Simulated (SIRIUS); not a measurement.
# Energy of MgB2 along an even scaling of the cell

System: MgB2 (P6/mmm, 3 atoms in the cell).
Method: Kohn-Sham DFT of a periodic cell, PBE, dojo-sr-pbe-0.4.1-standard, no spin polarisation (SIRIUS 7.10.0).

The 7 runs differ only in the geometry, by an even scaling of the cell at fixed fractional positions. The structure derives from an entry of the Crystallography Open Database.

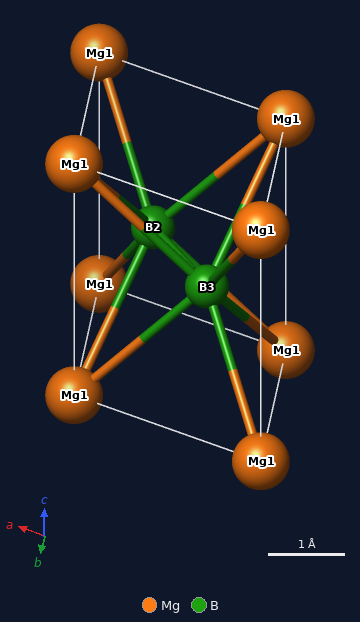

Figure 1. The structure of run 4 (ball-and-stick view of the cell of the calculation, seen at an oblique angle; atoms are numbered from 1 in the order of the input).

## Input of run 4
```
{
  "control": {
    "processing_unit": "cpu",
    "verbosity": 2,
    "num_bands_to_print": 15,
    "print_forces": true,
    "print_stress": true
  },
  "parameters": {
    "electronic_structure_method": "pseudopotential",
    "xc_functionals": ["XC_GGA_X_PBE", "XC_GGA_C_PBE"],
    "gk_cutoff": 9.2,
    "pw_cutoff": 18.4,
    "ngridk": [10, 10, 8],
    "shiftk": [0, 0, 0],
    "smearing": "fermi_dirac",
    "smearing_width": 0.0018374661,
    "num_bands": 15,
    "num_mag_dims": 0,
    "num_dft_iter": 100,
    "energy_tol": 1e-08,
    "density_tol": 1e-06
  },
  "iterative_solver": {
    "type": "davidson",
    "min_tolerance": 1e-09,
    "tolerance_scale": [0.1, 0.25]
  },
  "mixer": {
    "type": "anderson",
    "beta": 0.7,
    "max_history": 8
  },
  "settings": {
    "tol_ne": 1e-10,
    "pseudo_grid_cutoff": 6.5
  },
  "unit_cell": {
    "lattice_vectors": [
      [5.829805094471, 0.0, 0.0],
      [-2.914902547235, 5.048759310971, 0.0],
      [0.0, 0.0, 6.657505137057]
    ],
    "atom_coordinate_units": "lattice",
    "atom_types": ["Mg", "B"],
    "atom_files": {
      "B": "B.json",
      "Mg": "Mg.json"
    },
    "atoms": {
      "Mg": [
        [0.0, 0.0, 0.0]
      ],
      "B": [
        [0.6666666667, 0.3333333333, 0.5],
        [0.3333333333, 0.6666666667, 0.5]
      ]
    }
  }
}
```

Command:
```bash
upf_to_json B.upf
upf_to_json Mg.upf
OMP_NUM_THREADS=1 sirius.scf --input=sirius.json --output=out.json --task=0
```

Lattice vectors (Å) and fractional positions of run 4:
```
   3.085000    0.000000    0.000000
  -1.542500    2.671688    0.000000
   0.000000    0.000000    3.523000
Mg  0.000000  0.000000  0.000000
B   0.666667  0.333333  0.500000
B   0.333333  0.666667  0.500000
```

Run 2 has the same physical settings and fractional positions; its lattice vectors (Å) are:
```
   3.043306    0.000000    0.000000
  -1.521653    2.635580    0.000000
   0.000000    0.000000    3.475386
```

## Results, with one run withheld

```tsv
run	volume per atom (Å³)	free energy per atom, from the lowest run given (meV)	pressure (GPa)
1	9.098	14.50	9.37
2	9.292	?	?
3	9.485	0.75	2.20
4	9.679	0.00	−0.92
5	9.873	2.83	−3.76
6	10.066	8.93	−6.34
7	10.260	18.01	−8.70
```

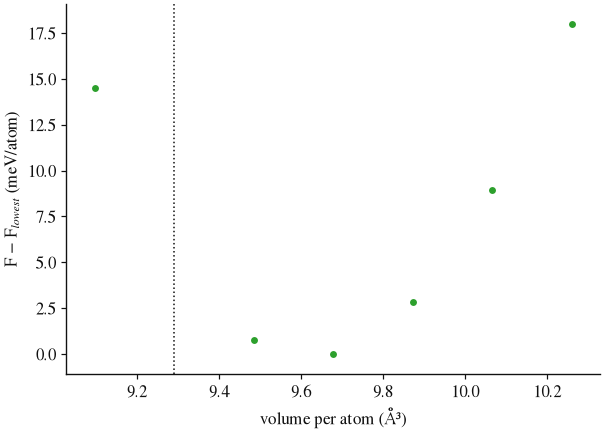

Figure 2. Free energy per atom of the runs given; the dotted line marks run 2.

Fit the runs given and predict run 2.

A cubic polynomial in V^(−2/3) (the Birch–Murnaghan form), fitted to the 6 runs given, misses them by at most 0.01 meV per atom. With x = V^(−2/3) − 0.21940 Å⁻², it reads F = 0.41438 − 702.73 x + 2.1041e+05 x² − 1.2935e+05 x³ (meV per atom). At run 2 it gives 5.44 meV per atom, and the run itself gives 5.46. The slope of the fit gives a pressure −dF/dV of 5.63 GPa there, and the run prints 5.61 GPa. The fit has its minimum at 9.621 Å³ per atom, where V d²F/dV² gives 152 GPa. Cell shape and fractional positions are held, so this is the stiffness under even scaling; the relaxed bulk modulus wasn't computed.

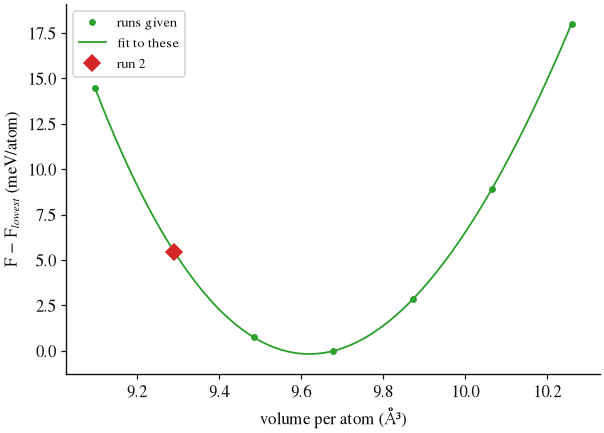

Figure 3. The fit and the withheld run.

## Some lines of the output (run 2)
```
[...]
[find] Total energy                   :     -65.29115123 (Ha),    -130.58230247 (Ry)
[find] Free energy (E-TS)             :     -65.29138132 (Ha),    -130.58276264 (Ry)
[find] Efermi                         :       0.35572550
[find] Total energy                   :     -65.29115139 (Ha),    -130.58230278 (Ry)
[find] Free energy (E-TS)             :     -65.29138149 (Ha),    -130.58276299 (Ry)
[find] Efermi                         :       0.35573262
[find] Free energy (E-TS)             :     -65.29138153 (Ha),    -130.58276307 (Ry)
[find] Efermi                         :       0.35573836
[find] Total energy                   :     -65.29115140 (Ha),    -130.58230279 (Ry)
[find] Free energy (E-TS)             :     -65.29138154 (Ha),    -130.58276308 (Ry)
[find] Efermi                         :       0.35573888
[find] Free energy (E-TS)             :     -65.29138154 (Ha),    -130.58276309 (Ry)
[find] Efermi                         :       0.35573976
[find] Efermi                         :       0.35573973
```

Time and hardware: 7 timed runs behind this (PBE single point; inputs of 3 atoms) took 48 to 56 s of wall time each (median 54 s), on one thread of Arm Neoverse V1. The hosts were shared with other jobs.
